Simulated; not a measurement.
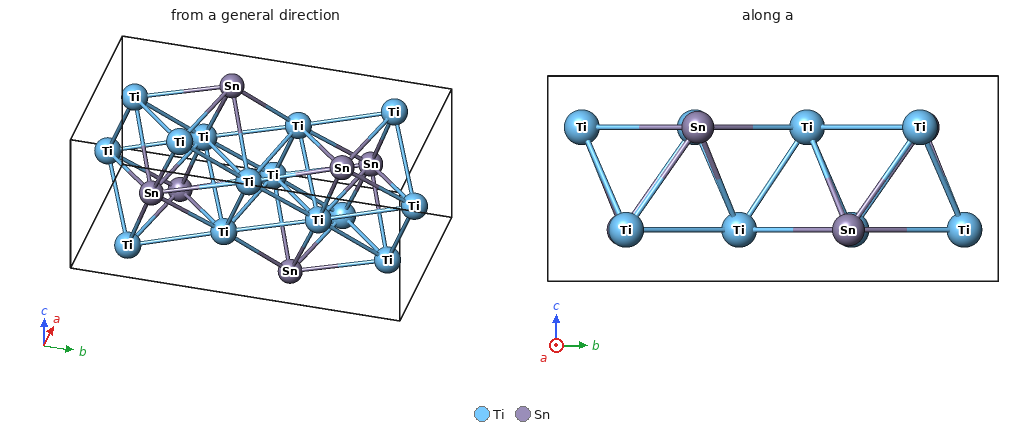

Ball-and-stick model, viewed from a general direction and along the a axis. The conventional unit cell is outlined; an atom on or near a face, edge or corner is repeated at each equivalent position.

Size of the cell: a = 5.810 Å, b = 10.468 Å, c = 4.764 Å, α = 90.00°, β = 90.00°, γ = 90.00°.

Sticks mark Sn–Ti up to 3.31 Å, Ti–Ti up to 3.13 Å (cut-off distances).

### Count the atoms and give the formula.

Ti$_{3}$Sn. The cell holds 12 Ti, 4 Sn, counting shared atoms by their share.

### Lattice type?

Base-centred orthorhombic.

### What is the Hermann-Mauguin symbol of the space group?

Cmcm (No. 63), with Ti on 4c, Ti on 8g and Sn on 4c.

### In how many dimensions do the bonds extend?

The bonds build a three-dimensional framework.

Its origin is a structure listed in the Materials Project. Earlier steps of the study may have refined or changed the cell and positions. It was set up as input for a calculation with the program.

Run time: the PBE phonon run behind this was stopped at its time limit after 12 min of wall time on one thread of Arm Neoverse V2, with a peak memory of 1.9 GiB. The host was shared, so the time is rough. The program was a development build.
